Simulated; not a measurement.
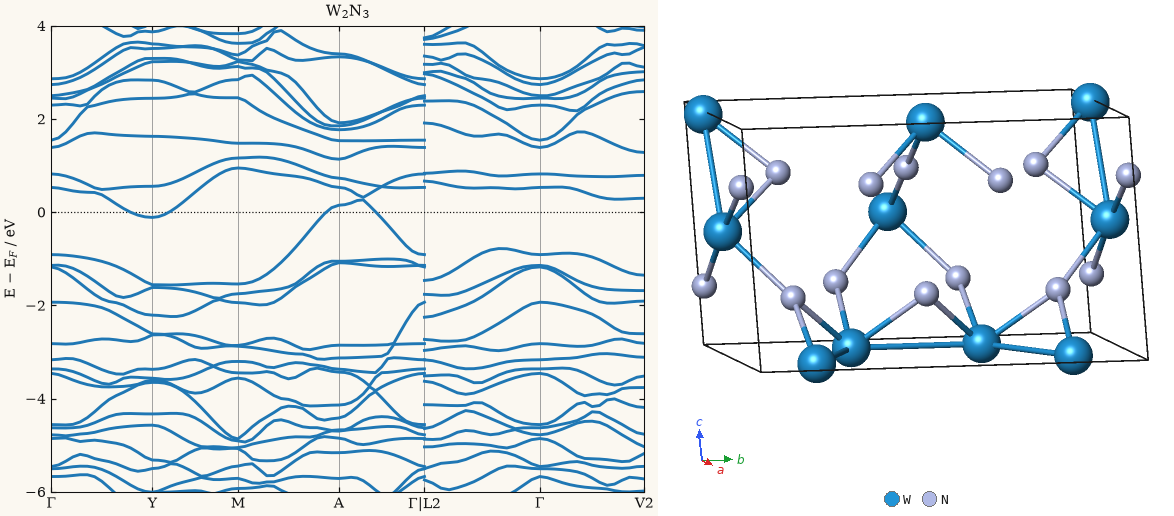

Band structure, beside the structure. Energies are counted from the Fermi level.

The material is W2N3, space group Cm, 10 atoms in the cell.

Level of theory: DFT PBE, scalar-relativistic, plane waves, PAW, no spin polarisation, 8×8×8 k mesh, 420 eV cutoff, Gaussian smearing of 0.1 eV.

### Metal, semiconductor or insulator?

A metal: 2 bands cross the Fermi level along this path.

### By band count a gap could open at this filling. What closes it?

The last band that the electron count would fill rises to 0.26 eV above the Fermi level between A and Γ, leaving holes there, and the next band dips to 0.11 eV below it at Y, holding electrons: an overlap of 0.38 eV, small enough to call it a semimetal.

### On which lines of the path do bands cross the Fermi level?

Bands cross the Fermi level on Γ–Y, Y–M, M–A and A–Γ, and not on L2–Γ and Γ–V2.

### Which levels at Y lie nearest to the Fermi level?

At Y the nearest levels lie 0.11 eV below and 0.55 eV above the Fermi level.

Spin-orbit coupling is left out, which matters for W.

Cost: the PBE single point behind this (10 atoms in its input) took 5.4 min of wall time on 2 threads of Intel Xeon Platinum 8259CL (Skylake/Cascade Lake), with a peak memory of 2 GiB. The host was shared, so the time is rough. The program was a development build.
